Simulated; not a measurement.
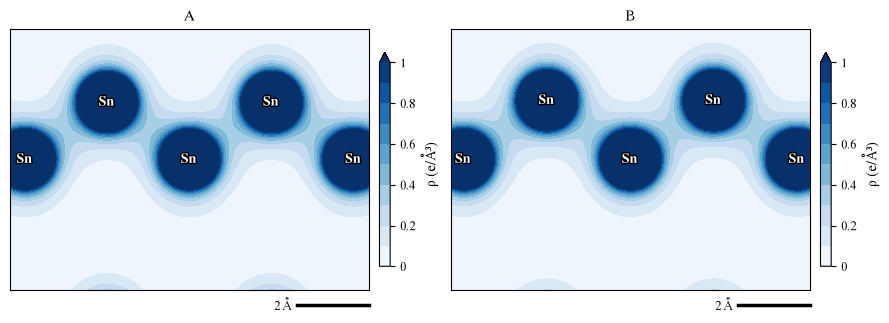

Sn. The valence electron density of two cells that differ in size and shape, on the (101̄) plane of each (indices in the axes of the calculation cell), at one length scale and on one colour scale; one has 33.7 and the other 35.8 Å³ an atom.

Level of theory: DFT PBEsol, scalar-relativistic, plane waves, PAW.

In a PAW calculation such maps are meaningful between the atoms, not at the nuclei.

Which is the denser cell? Describe the effect of the change.

Panel A is the smaller cell, by 6 % in volume. From the larger cell to the smaller, the shortest Sn–Sn contact goes from 2.85 to 2.80 Å, and the density at its midpoint from 0.34 to 0.37 e/Å³; the pressure goes from −0.9 to 1.7 GPa.

Run times: of two timed runs behind this (PBEsol single point), the shorter took 4.4 s of wall time and the longer 8.6 s, on one thread of Intel Xeon Platinum 8488C (Sapphire Rapids). Shared hosts; development build.
